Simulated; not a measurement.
A series of calculations on ZnNi

## 1. Vibrations

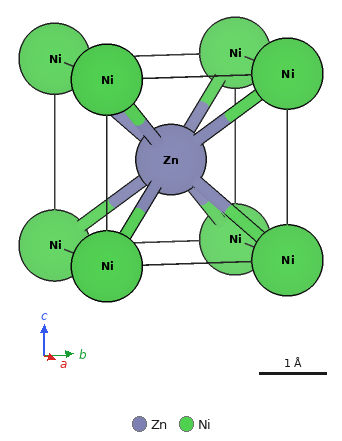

Normal modes of solid ZnNi, at the zone centre. The picture is a ball-and-stick view of the cell of the calculation, seen slightly off an axis.

Theory: DFT LDA, scalar-relativistic, plane waves, PAW. Settings: plane-wave cutoff 420 eV; k-point mesh 14 × 14 × 14; occupations fermi dirac; smearing width 0.15 eV; no spin polarisation.

The frequencies depend somewhat on the k-mesh and the smearing.

### Which optical modes does it have, at what frequencies, and is it stable there?

The calculation's cell holds 2 atoms, so there are 3 optical modes, in 1 level. The optical modes span T₁u. No level is unstable.

```tsv
level	symmetry	frequency (cm⁻¹)	activity
1	T₁u	259	infrared-active
```

In this calculation the crystal has no gap, so free carriers would screen its infrared response.

The displacement patterns (one member of each degenerate set):

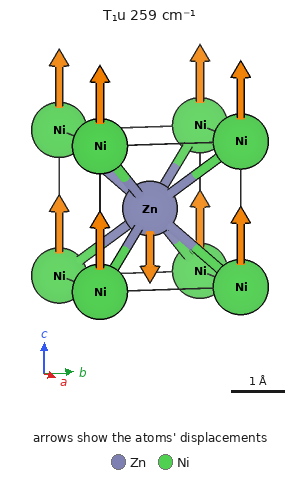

Limits of the set-up: an element that often carries a moment was run without spin polarisation.

## 2. Vibrations

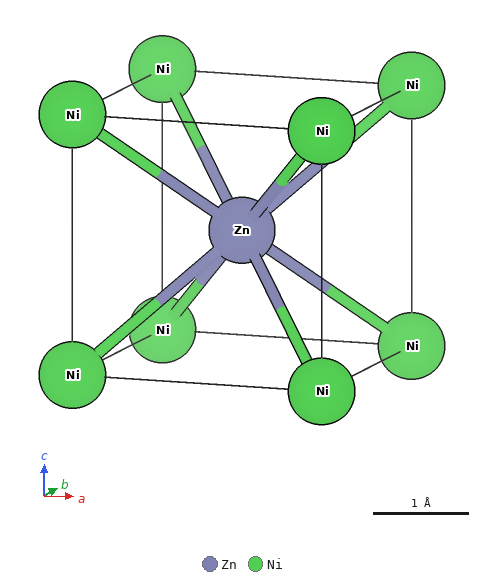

Lattice vibrations of crystalline ZnNi at 0.98 times its rest volume, at the zone centre. The picture is a ball-and-stick view of the cell of the calculation, seen slightly off an axis.

Theory: DFT LDA, scalar-relativistic, plane waves, PAW. (plane-wave cutoff 420 eV; k-point mesh 14 × 14 × 14; occupations fermi dirac; smearing width 0.15 eV; no spin polarisation)

The frequencies depend somewhat on the k-mesh and the smearing.

Q: Which optical modes does it have, at what frequencies, and is it stable there?

A: The calculation's cell holds 2 atoms, so there are 3 optical modes, in 1 level. The optical modes span T₁u. No level is unstable.

| level | symmetry | frequency (cm⁻¹) | activity |
| --- | --- | --- | --- |
| 1 | T₁u | 270 | infrared-active |

In this calculation the crystal has no gap, so free carriers would screen its infrared response.

The modes drawn as arrows (one member of each degenerate set):

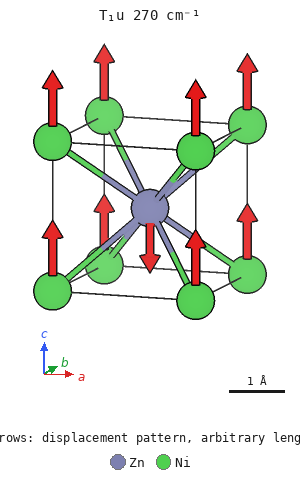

Limits of the set-up: an element that often carries a moment was run without spin polarisation.

## 3. One mode

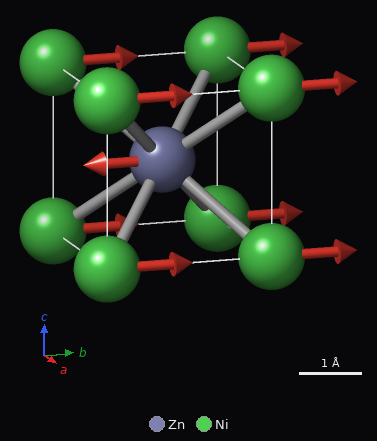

One vibrational mode of crystalline ZnNi relaxed at 2 GPa at the zone centre. Displacements are drawn as red arrows; their common scale and sign are arbitrary. A ball-and-stick model of the cell of the calculation, seen slightly off an axis.

Computed with DFT LDA, scalar-relativistic, plane waves, PAW. Settings: plane-wave cutoff 420 eV; k-point mesh 16 × 16 × 16; occupations fermi dirac; smearing width 0.15 eV; target pressure 2 GPa; no spin polarisation.

The frequencies depend somewhat on the k-mesh and the smearing.

Question: Describe the mode and give its frequency.

Answer: This is the T₁u mode (triply degenerate; one member of the set is drawn) at 265 cm⁻¹, the only optical level, infrared-active by symmetry. The Ni sublattice moves against the Zn sublattice, along b; the kinetic energy is shared as Ni 53 %, Zn 47 %. In this calculation the crystal has no gap, so free carriers would screen its infrared response.

Limits of the set-up: an element that often carries a moment was run without spin polarisation.

## 4. Softest mode

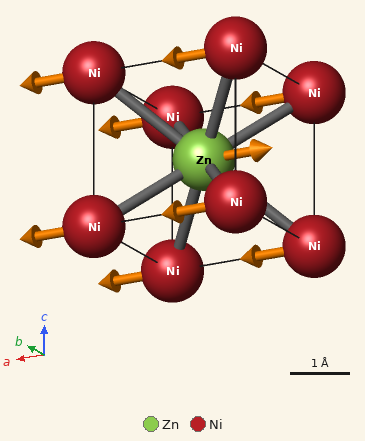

The lowest optical mode of solid ZnNi relaxed at 6 GPa, space group Pm-3m (No. 221), at the zone centre. Displacements are drawn as orange arrows; their common scale and sign are arbitrary. A ball-and-stick model of the cell of the calculation, seen from a free direction.

Method: DFT LDA, scalar-relativistic, plane waves, PAW. Settings: plane-wave cutoff 420 eV; k-point mesh 16 × 16 × 16; occupations fermi dirac; smearing width 0.15 eV; target pressure 6 GPa; no spin polarisation.

The frequencies depend somewhat on the k-mesh and the smearing.

Is the structure stable against all modes at this point?

Yes: this softest mode has a real frequency, and so have all others here. That speaks for this wave vector alone: the rest of the zone isn't judged here. This is the T₁u mode (triply degenerate; one member of the set is drawn) at 275 cm⁻¹, the only optical level, infrared-active by symmetry. The Ni sublattice moves against the Zn sublattice, along a; the kinetic energy is shared as Ni 53 %, Zn 47 %. In this calculation the crystal has no gap, so free carriers would screen its infrared response.

Limits of the set-up: an element that often carries a moment was run without spin polarisation.

Run times: 4 timed runs behind this (LDA phonon) needed 31 to 42 s of wall time each, on one thread of Arm Neoverse V1 or Arm Neoverse V2. Launch command: `dft run input.yaml --threads 1 --pin off --max-ram 3072MiB --backend cpu --events-out ev --progress --plain --runs-dir out`. The hosts were shared, and the program was a development build.
